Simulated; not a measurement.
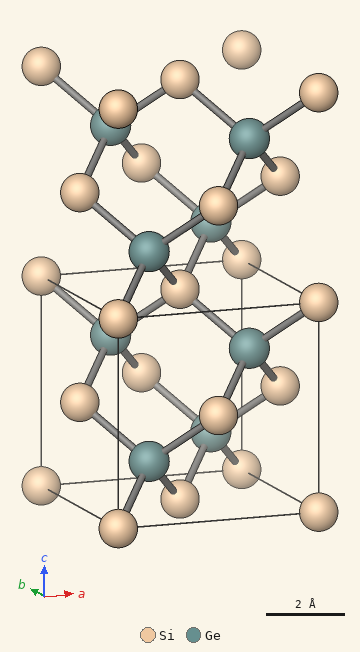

The starting point is a symmetric starting cell of SiGe. A ball-and-stick model of the conventional cell (4 times the calculation's cell), repeated 1 × 1 × 2 with one cell outlined, seen slightly off an axis. Lengths and directions refer to the drawn axes.

Level of theory: DFT LDA, scalar-relativistic, plane waves, PAW. Settings: plane-wave cutoff 420 eV; k-point mesh 12 × 12 × 12; occupations gaussian; smearing width 0.05 eV; no spin polarisation.

Change: All lengths are scaled by −2.3 % (volume −6.6 %), the atoms keeping their fractional coordinates. No relaxation follows. The starting cell wasn't computed here and needn't be at equilibrium, so the pressure needn't be due to the change alone.

What does the calculation give for the changed structure?

Answer. Near-neighbour distances before and after: Ge–Si 2.400 → 2.346 Å. The space group stays F-43m (No. 216). The pressure is 4.1 GPa (not all of it need come from the change, since the unchanged cell can be under pressure at this level too). All forces vanish by symmetry.

Drawn alike, the variant:

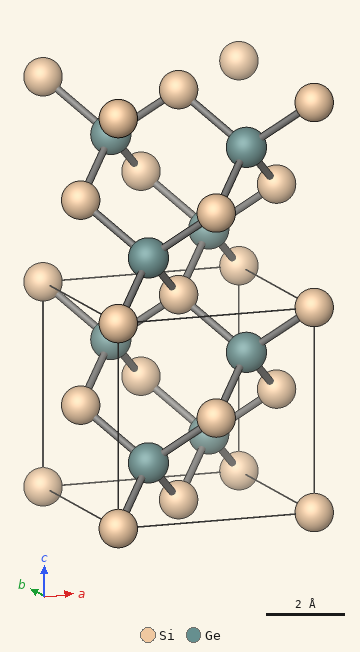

Time and hardware: the LDA single point behind this (2 atoms in its input) took 9.3 s (wall time) on one thread (processor not recorded). The command was `dft run input.yaml --threads 1 --pin off --max-ram 1331MiB --backend cpu --events-out ev --progress --plain --runs-dir out`. The program was a development build.
